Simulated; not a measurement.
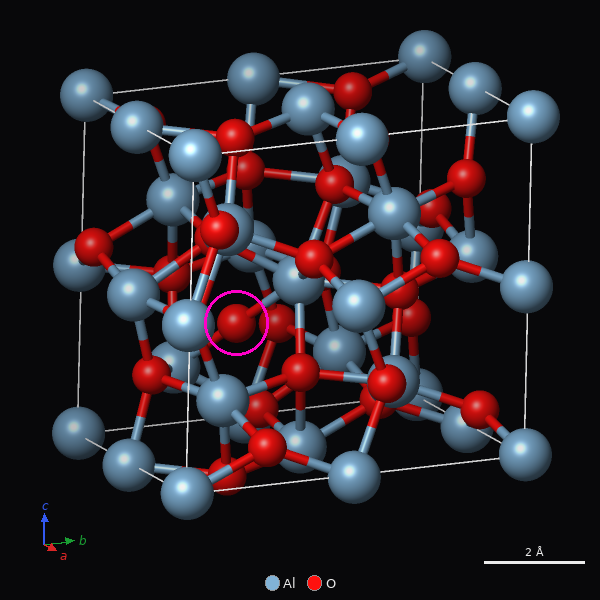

Ball-and-stick drawing of the structure, looking slightly off an axis. One supercell is framed, with atoms on its boundary repeated. The host is Al$_{2}$O$_{3}$, in a cell of 40 sites, and the cell carries a charge of -1. A ring marks the defect's site.

Question: How does this supercell depart from the perfect host?

Answer: An interstitial oxygen atom. It is bonded to two Al in a linear arrangement at about 1.8 Å.

The calculation used DFT PBEsol, scalar-relativistic, plane waves, PAW, with a basis cut at 420 eV, 2×2×2 k-mesh, Gaussian smearing of 0.01 eV, collinear spins.

Question: Is the defect magnetic?

Answer: Yes, 1.0 μB in the cell.

The atoms were relaxed in the host's cell with the program, DFT PBEsol, scalar-relativistic, plane waves, PAW.

Timing: the PBEsol relaxation behind this (41 atoms in its input) needed 21 s of wall time on 4 threads of Intel Xeon Platinum 8488C (Sapphire Rapids), with a peak memory of 1.2 GiB. The machine was shared with other jobs. The program was a development build.
